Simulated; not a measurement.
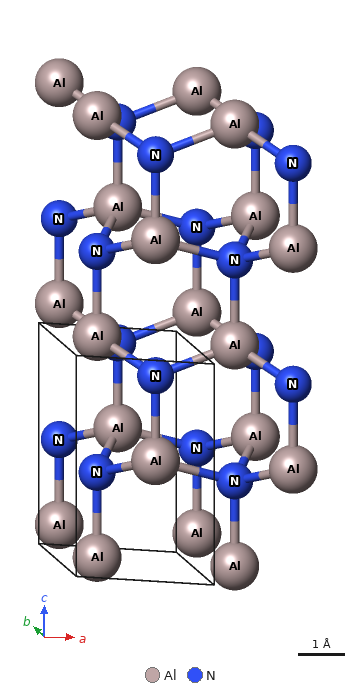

This is a symmetric starting cell of AlN. Style: ball-and-stick. Shown: the cell of the calculation, repeated 2 × 2 × 2 with one cell outlined, slightly off an axis.

Computed with an electronic-structure code, DFT PBE, scalar-relativistic, plane waves, PAW. (plane-wave cutoff 420 eV; k-point mesh 9 × 9 × 6; occupations gaussian; smearing width 0.02 eV; no spin polarisation)

Change: The cell is strained by +6.8 % along c and +3.8 % across it (volume +14.9 %) and atoms are displaced by up to 0.09 Å (root mean square over those that move 0.06 Å) relative to the cell. No relaxation follows. The starting cell wasn't computed here and needn't be at equilibrium, so the pressure needn't be due to the change alone.

### What is the effect?

Some distances before and after: Al–N 1.917 → 2.096 to 2.220 Å, Al–N 1.885 → 1.928 to 1.931 Å. The space group (tolerance 0.01 Å) goes from P6_3mc (No. 186) to P3m1 (No. 156). The pressure is −16.1 GPa (not all of it need come from the change, since the unchanged cell can be under pressure at this level too). The principal stresses (compression positive) are −20.8 GPa along c and −13.7 GPa across it. The largest force is 1 eV/Å, on an N atom. The forces point straight back along the displacements (cosine −0.98).

Drawn alike, the variant:

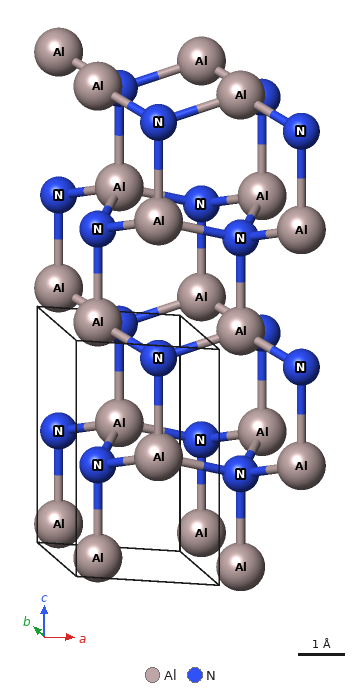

Time and hardware: the PBE single point behind this (4 atoms in its input) needed 2 s (wall time) on one thread (processor not recorded). The program was a development build.
